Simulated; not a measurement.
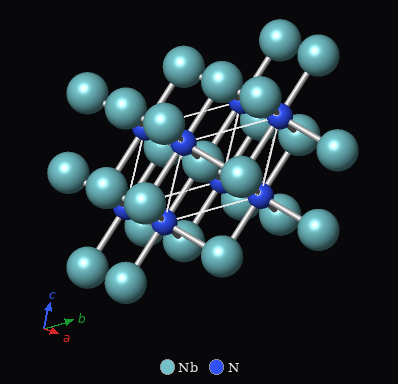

The crystal in a ball-and-stick representation, seen slightly off an axis. The simulation cell is drawn as a box. Bonds that leave the box are completed with the atoms at their other ends.

Here is the input:
```yaml
crystal:
  lattice:
    - [0.0, 2.2058451312, 2.2058451312]
    - [2.2058451312, 0.0, 2.2058451312]
    - [2.2058451312, 2.2058451312, 0.0]
  atoms:
    - { symbol: Nb, position: [0.5, 0.5, 0.5] }
    - { symbol: "N", position: [0.0, 0.0, 0.0] }
basis:
  ecutwfc: 500
kpoints:
  mp_grid: { grid: [16, 16, 16] }
  band_path:
    path:
      - [[0.0, 0.0, 0.0], [0.5, 0.0, 0.5], [0.625, 0.25, 0.625]]
      - [[0.375, 0.375, 0.75], [0.0, 0.0, 0.0], [0.5, 0.5, 0.5], [0.5, 0.25, 0.75], [0.5, 0.0, 0.5]]
    npoints: 14
hamiltonian:
  xc: r2scan
scf:
  occupations: { method: gaussian, width: 0.1 }
  n_extra_bands: 6
output:
  forces: true
  stress: true
  eigenvalues: true
  populations: true
  dos: { projected: true, de: 0.02, nscf_kmesh: { grid: [24, 24, 24] } }
  bader: true
  write_density: true
  write_potential: true
  elf: true
  volumetric_format: npy
```
Run as:
```sh
dft run input.yaml --threads 1 --pin off --max-ram 2560MiB --backend cpu --events-out ev --progress --plain --runs-dir out
```

Method: DFT r2SCAN, scalar-relativistic, plane waves, PAW; E_cut = 500 eV, a 16×16×16 mesh of k-points, Gaussian smearing of 0.1 eV, no spin polarisation.

Question: State the Bader charges by element.

Answer: Nb +1.84 e; N -1.84 e.

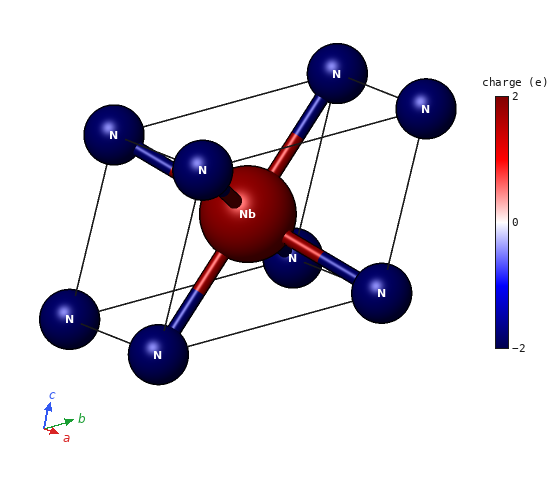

The atoms coloured by those charges.

Provenance: a structure as deposited in the Crystallography Open Database. Earlier steps of the study may have refined or changed the cell and positions. An electronic-structure calculation with the program was run on it.

A run of the r2SCAN single point behind this (2 atoms in its input) took 19 s of wall time on one thread of AMD EPYC 7R43 (Zen 3), with a peak memory of 0.46 GiB. The host was shared, so the time is rough. The program was a development build.
